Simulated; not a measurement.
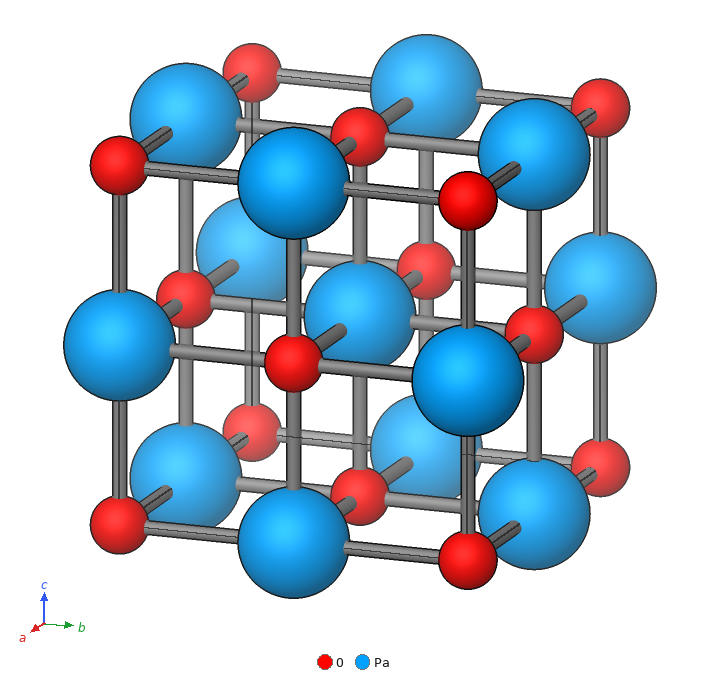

An orthographic ball-and-stick view of the structure, slightly off an axis. The wireframe shows the conventional unit cell. Cell: a = 4.87 Å, b = 4.87 Å, c = 4.87 Å, α = 90.00°, β = 90.00°, γ = 90.00°.

Origin: a structure as deposited in the Crystallography Open Database, scaled to 94.9 % of the listed volume; unrelaxed. It was the input of a calculation with the program.

Give a description of the structure.

Answer. The solid is PaO. It belongs to space group Fm-3m (No. 225) and has a face-centred cubic lattice. Its structure type: rock salt (NaCl type). The cell comprises 4 formula units: 4 Pa, 4 O. O is coordinated by six Pa in an octahedral arrangement at about 2.4 Å. Each Pa has six O in an octahedral arrangement at about 2.4 Å. The bonds build a three-dimensional framework.

Computational set-up: DFT, PAW plane waves, r2SCAN, spin-orbit, a kinetic-energy cutoff of 500 eV, k-points about 0.19 Å⁻¹ apart, Fermi-Dirac smearing of 0.023 eV, no moments seeded, so the run stays non-magnetic, spinor wavefunctions.

What is the electronic character?

Answer. No gap: in this calculation bands cross the Fermi level.

How charged are the atoms, by the Bader scheme?

Answer. Pa +1.44 e; O -1.44 e.

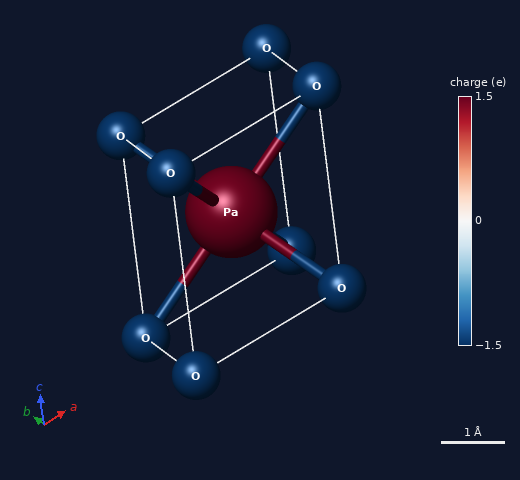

The atoms coloured by those charges. The run's cell of 2 atoms is drawn, so axes and origin can differ from the first picture.

Is this the relaxed geometry?

Answer. No. All forces vanish to within 0.01 eV/Å. The pressure is 6.2 GPa, so the cell would expand.

Time and hardware: the run behind this (2 atoms in its input) took 44 s of wall time on 2 threads (processor not recorded). The program was a development build.
